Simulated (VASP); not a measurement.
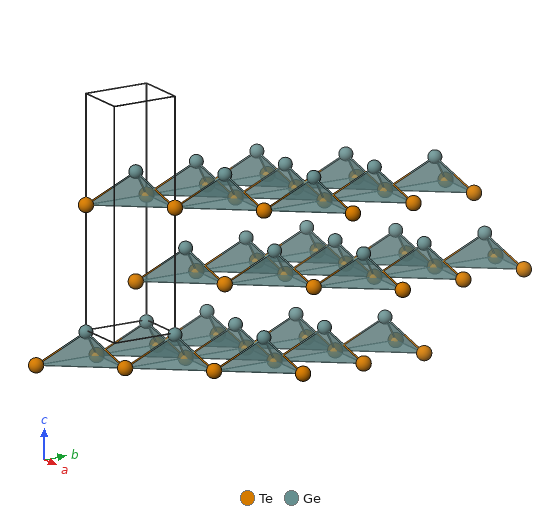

Polyhedra are drawn about Ge (bonds: Ge–Te below 3.1 Å); other atoms are plain spheres.

The compound is GeTe (space group R3m, No. 160), taken as a cell listed in the Materials Project, as set up for an electronic-structure calculation.

**What figure surrounds each Ge atom, and what does it share with the other drawn polyhedra?**

Ge: GeTe3 trigonal pyramid, sharing corners with six neighbours.

**How do these polyhedra hang together as a whole?**

They form layers of corner-sharing trigonal pyramids parallel to (001).

**How far apart are the centres of linked polyhedra?**

Centre to centre across a shared corner: 4.19 Å.

Run time: the PBE single point behind this (2 atoms in its input) needed 46 s on one MPI rank of Intel Xeon 6975P-C (Granite Rapids). The command was `mpirun -np 1 vasp_std > vasp.out`. The host was shared, so the time is rough.
